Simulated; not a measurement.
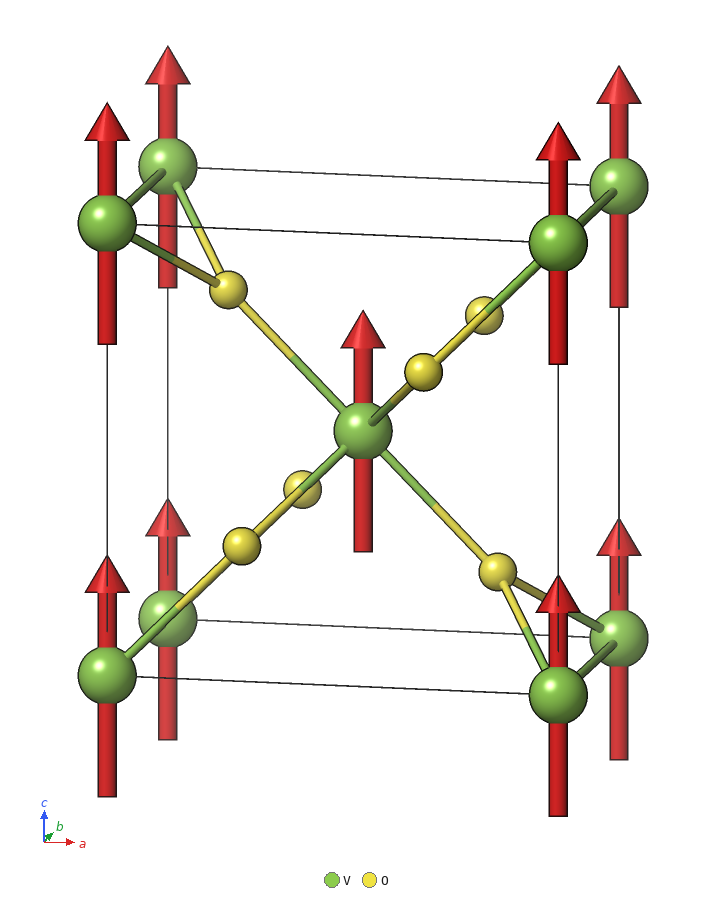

Ball-and-stick representation of a periodic structure, projected slightly off an axis. Thin lines show the simulation cell, with boundary atoms drawn in all their periodic places. Arrows are the site magnetic moments above 0.25 μB (those induced on non-metal atoms are left out); longer means larger, and red and blue are up and down (without spin-orbit coupling the axis itself is arbitrary).

This is the state reached for VO₂. Method: DFT PBE, scalar-relativistic, plane waves, PAW; an energy cutoff of 420 eV, k-grid 8×12×8, Gaussian smearing of 0.1 eV, collinear spins.

**Describe the spin arrangement.**

Ferromagnetic (within this cell). Site moments: 2 V +0.8 μB. The net spin moment of the whole cell is 2.0 μB, including what lies between the atoms and on sites without an arrow.

The structure comes from an entry, possibly a prediction, of the Crystallography Open Database. It was relaxed at fixed volume with DFT PBE, scalar-relativistic, plane waves, PAW.

At this level of theory the cell isn't at rest (compressed, at 7 GPa), so its distances can differ from those at equilibrium, the more so the softer the solid, and its magnetic state may change on relaxation.

The PBE fixed-volume relaxation behind this (6 atoms in its input) needed 2.5 min of wall time on one thread of Intel Xeon Platinum 8488C (Sapphire Rapids), with a peak memory of 0.93 GiB. Command: `dft run input.yaml --threads 1 --pin off --max-ram 2560MiB --backend cpu --events-out ev --progress --plain --runs-dir out`. The host was shared, and the program was a development build.
